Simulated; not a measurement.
**Single-point calculation of WO$_{2}$ (part 2 of 2)**

WO$_{2}$ (slab, 18 atoms in the cell); DFT PBEsol, scalar-relativistic, plane waves, PAW, no spin polarisation; cutoff 420 eV, 13×7×1 k-mesh, Gaussian smearing of 0.1 eV. The structure derives from a Materials Project entry. It belongs to a series of runs on one base structure; here: functional: pbesol.

## Output, continued
```
  k-point 0: bands = ["-71.1775", "-71.1775", "-71.1018", "-71.1018", "-71.0680", "-71.0665", "-35.7042", "-35.7042", "-35.5293", "-35.5269", "-35.5125", "-35.5106", "-35.4420", "-35.4409", "-35.3676", "-35.3659", "-35.3303", "-35.3303", "-34.7971", "-34.7970", "-34.7878", "-34.7878", "-34.7465", "-34.7377", "-16.7811", "-16.5855", "-16.1739", "-15.8480", "-15.7870", "-15.7051", "-15.4655", "-15.2688", "-15.1113", "-15.0197", "-13.5873", "-13.5865", "-5.2033", "-4.7717", "-4.6319", "-4.3397", "-3.8831", "-3.8517", "-3.6846", "-3.4362", "-2.6597", "-2.6455", "-2.5109", "-1.8357", "-1.7487", "-1.5893", "-1.3342", "-1.3309", "-1.1584", "-1.1580", "-0.8439", "-0.8326", "-0.4948", "-0.2824", "-0.1211", "0.2977", "0.3217", "0.3943", "0.3956", "0.5073", "0.5219", "0.7964", "0.8822", "0.9420", "1.0275", "1.2661", "1.5020", "1.5816", "1.9236", "1.9310", "2.0545", "2.0566", "2.8625", "2.8639", "4.0555", "4.6406", "5.0196", "5.0925", "5.5528", "5.6207", "5.6288", "5.9198", "5.9408", "6.2996", "6.3150", "6.3360", "7.0519", "7.6318", "7.8788", "8.1406", "8.4007", "8.6436"]
  k-point 1: bands = ["-71.1775", "-71.1775", "-71.1018", "-71.1018", "-71.0680", "-71.0666", "-35.7044", "-35.7044", "-35.5296", "-35.5284", "-35.5122", "-35.5117", "-35.4413", "-35.4408", "-35.3670", "-35.3657", "-35.3301", "-35.3300", "-34.7966", "-34.7966", "-34.7882", "-34.7882", "-34.7461", "-34.7382", "-16.7180", "-16.5571", "-16.2082", "-15.8749", "-15.7644", "-15.7450", "-15.4092", "-15.3402", "-15.0712", "-15.0696", "-13.5885", "-13.5882", "-5.1223", "-4.9076", "-4.4847", "-4.4564", "-3.7802", "-3.7559", "-3.7202", "-3.3243", "-2.6393", "-2.5726", "-2.4684", "-1.8287", "-1.7621", "-1.4536", "-1.3395", "-1.3339", "-1.1638", "-1.1600", "-0.8399", "-0.8393", "-0.5310", "-0.3680", "-0.1630", "0.1662", "0.1719", "0.2611", "0.3330", "0.3454", "0.5911", "0.6637", "0.8757", "0.9011", "0.9951", "1.1746", "1.4948", "1.5726", "1.9252", "1.9271", "2.0460", "2.0534", "2.8677", "2.8690", "4.2871", "4.7517", "5.0856", "5.2167", "5.6287", "5.6298", "5.6720", "5.9260", "5.9424", "6.3064", "6.3112", "6.3617", "6.9777", "7.4619", "7.9990", "8.1644", "8.5876", "8.6787"]
  k-point 2: bands = ["-71.1775", "-71.1775", "-71.1018", "-71.1018", "-71.0678", "-71.0668", "-35.7049", "-35.7049", "-35.5309", "-35.5306", "-35.5134", "-35.5123", "-35.4402", "-35.4400", "-35.3658", "-35.3652", "-35.3295", "-35.3295", "-34.7953", "-34.7953", "-34.7894", "-34.7894", "-34.7451", "-34.7395", "-16.5423", "-16.4766", "-16.2576", "-16.0009", "-15.8146", "-15.7311", "-15.4138", "-15.3647", "-15.1167", "-15.0648", "-13.5920", "-13.5919", "-4.9784", "-4.9780", "-4.6118", "-4.4153", "-3.7638", "-3.7615", "-3.3389", "-2.9772", "-2.5397", "-2.5361", "-2.2609", "-1.7948", "-1.6464", "-1.3466", "-1.3466", "-1.2803", "-1.1744", "-1.1656", "-0.8996", "-0.8768", "-0.8439", "-0.8407", "-0.2991", "-0.2026", "0.0181", "0.0308", "0.3164", "0.3214", "0.4093", "0.6712", "0.7803", "0.7947", "0.9483", "0.9792", "1.5107", "1.5213", "1.9249", "1.9257", "2.0151", "2.0592", "2.8809", "2.8818", "4.7524", "4.9430", "5.2866", "5.5535", "5.6401", "5.6402", "5.9230", "5.9336", "5.9494", "6.3046", "6.3189", "6.3793", "6.7470", "6.9930", "8.2675", "8.4200", "8.8116", "8.8748"]
  k-point 27: bands = ["-71.1061", "-71.1061", "-71.0292", "-71.0292", "-70.9950", "-70.9950", "-35.8778", "-35.8778", "-35.8596", "-35.8596", "-35.8236", "-35.8234", "-35.5921", "-35.5921", "-35.3976", "-35.3976", "-35.3895", "-35.3895", "-35.2610", "-35.2610", "-35.1848", "-35.1848", "-35.1474", "-35.1474", "-15.8300", "-15.8259", "-15.6735", "-15.6732", "-15.4151", "-15.4102", "-15.0317", "-15.0213", "-14.7270", "-14.7096", "-13.2136", "-13.2135", "-4.3097", "-4.2816", "-4.1954", "-4.1448", "-4.0561", "-3.9920", "-3.8308", "-3.7367", "-3.6096", "-3.5181", "-3.1941", "-3.1027", "-2.8124", "-2.7188", "-2.3747", "-2.2749", "-1.9920", "-1.8800", "-1.2401", "-1.2228", "-1.0192", "-0.9585", "-0.6875", "-0.6223", "-0.3337", "-0.2824", "0.0528", "0.0578", "0.1945", "0.2883", "0.4864", "0.4931", "0.7676", "0.7676", "1.1167", "1.1192", "3.1240", "3.2287", "3.5182", "3.6007", "4.0335", "4.0898", "4.6502", "4.6663", "5.2989", "5.3213", "5.6793", "5.7357", "6.1674", "6.1694", "8.0802", "8.1637", "8.1801", "8.2462", "8.4542", "8.4826", "8.6435", "8.6692", "9.1662", "9.2159"]
```

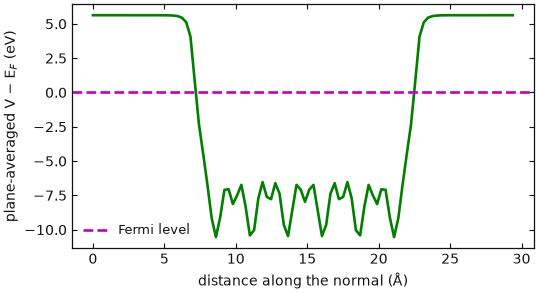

Plane average of the electrostatic potential energy of an electron across the cell, from the Fermi level. The vacuum level lies 5.63 eV above the Fermi level.

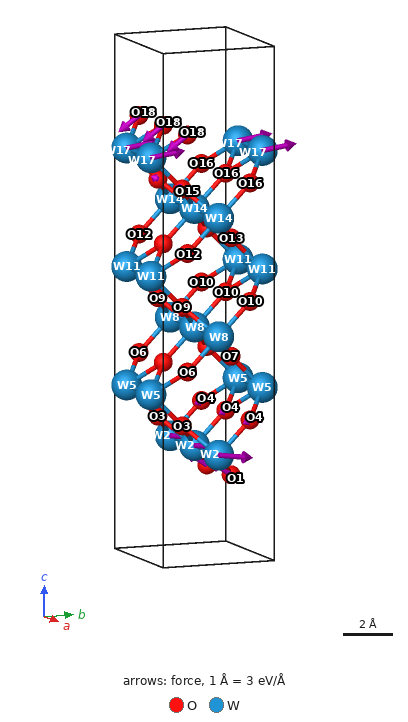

Forces on the atoms as pink arrows (ball-and-stick view of the 2 × 1 repeat of the cell, with the vacuum cut short, seen slightly off an axis; atoms are numbered from 1 in the order of the input); the smallest are left out. The largest act on W2, W17 (4.67 eV/Å); O1, O18 (3.42 eV/Å). The geometry is not a stationary point of this energy.

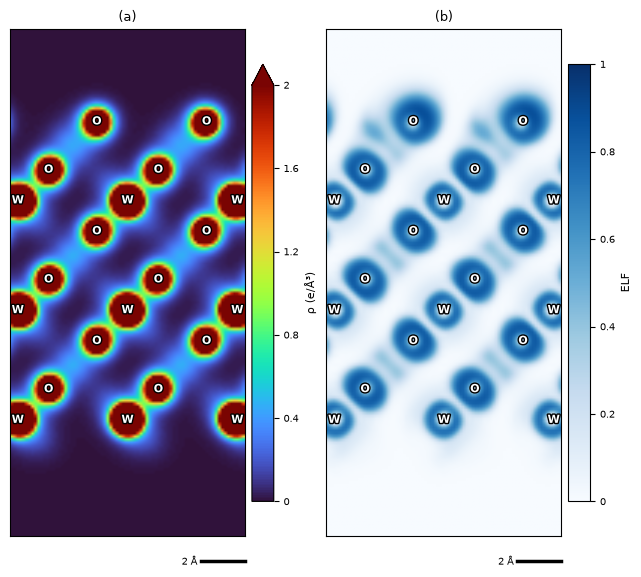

(a) valence pseudo-density; (b) ELF on the (100) plane of the calculation cell, a cut from vacuum to vacuum. W–O (1.98 Å): the density is about 0.92 e/Å³ at the midpoint; the ELF is about 0.25 at the midpoint (no shared pair; the contact is polar). The density dies away to nearly zero in the vacuum. The strong features right at W lie inside the PAW spheres (semicore, d or f shells) and say nothing about bonding. In a PAW calculation such maps are meaningful between the atoms, not at the nuclei.

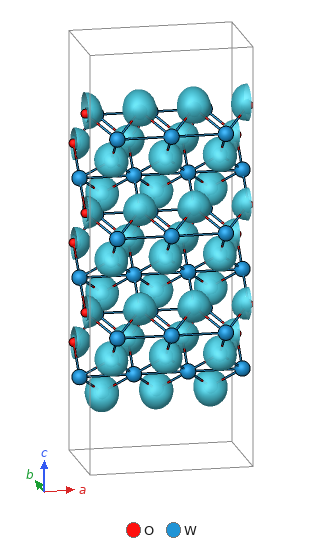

Isosurface of the ELF at 0.7 (cyan), seen slightly off an axis. Core shells and regions of very low density are left out. Sticks mark near contacts. Along the contacts the grid gives the following. W–O (1.98 Å): the ELF is about 0.25 at the midpoint (a polar contact without a shared pair, in a metal). W–W (2.70 Å): the ELF is about 0.40 at the midpoint; no localised pair between them.

This output came from the following input.

## Input file
```yaml
crystal:
  lattice:
    - [2.6999420881, 0.0, 0.0]
    - [0.0, 4.9966817169, 0.0]
    - [0.0, 0.0, 29.6857559878]
  atoms:
    - { symbol: O, position: [0.5000000922, 0.7195461363, 0.2526464208] }
    - { symbol: W, position: [0.9999999337, 0.5, 0.2895958052] }
    - { symbol: O, position: [0.4999997751, 0.2804538637, 0.3265451896] }
    - { symbol: O, position: [5.9e-08, 0.7804538637, 0.3368080987] }
    - { symbol: W, position: [0.4999999005, 0.0, 0.3737574831] }
    - { symbol: O, position: [0.999999742, 0.2195461363, 0.4107068675] }
    - { symbol: O, position: [0.5000000258, 0.7195461363, 0.4209697766] }
    - { symbol: W, position: [0.9999998673, 0.5, 0.457919161] }
    - { symbol: O, position: [0.4999997088, 0.2804538637, 0.4948685454] }
    - { symbol: O, position: [0.9999999927, 0.7804538637, 0.5051314546] }
    - { symbol: W, position: [0.4999998341, 0.0, 0.542080839] }
    - { symbol: O, position: [0.9999996756, 0.2195461363, 0.5790302234] }
    - { symbol: O, position: [0.4999999595, 0.7195461363, 0.5892931325] }
    - { symbol: W, position: [0.999999801, 0.5, 0.6262425169] }
    - { symbol: O, position: [0.4999996424, 0.2804538637, 0.6631919013] }
    - { symbol: O, position: [0.9999999263, 0.7804538637, 0.6734548104] }
    - { symbol: W, position: [0.4999997678, 0.0, 0.7104041948] }
    - { symbol: O, position: [0.9999996093, 0.2195461363, 0.7473535792] }
basis:
  ecutwfc: 420
kpoints:
  mp_grid: { grid: [13, 7, 1] }
hamiltonian:
  xc: pbesol
scf:
  occupations: { method: gaussian, width: 0.1 }
output:
  forces: true
  stress: true
  eigenvalues: true
  write_density: true
  write_potential: true
  elf: true
  volumetric_format: npy
efield:
  axis: 3
  dipole_correction: true
  ramp_width: 0.04
```

Run as:
```bash
dft run input.yaml --threads 2 --pin off --max-ram 5120MiB --backend cpu --events-out ev --progress --plain --runs-dir out
```

## Key numbers

| quantity | value |
| --- | --- |
| outcome | converged |
| electrons treated | 156 |
| free energy | −68269.0063 eV |
| work function, top face | 5.63 eV |
| work function, bottom face | 5.63 eV |
| Fermi energy | 4.332 eV |
| gap on the k-point mesh | none (metallic) |
| work function (upper face) | 5.63 eV |
| largest force (length of the vector) | 4.671 eV/Å |
| hardware | 2 threads of Intel Xeon (Granite Rapids), 32 GiB of memory available, shared host |
| wall time | 44 s (CPU time 86 s) |
| peak memory | 1.2 GiB |

## Remarks

Warnings of the run: the structure was made exactly symmetric; the exchange-correlation potential is rough where the density is thin. Spin–orbit coupling is left out, which matters for W.
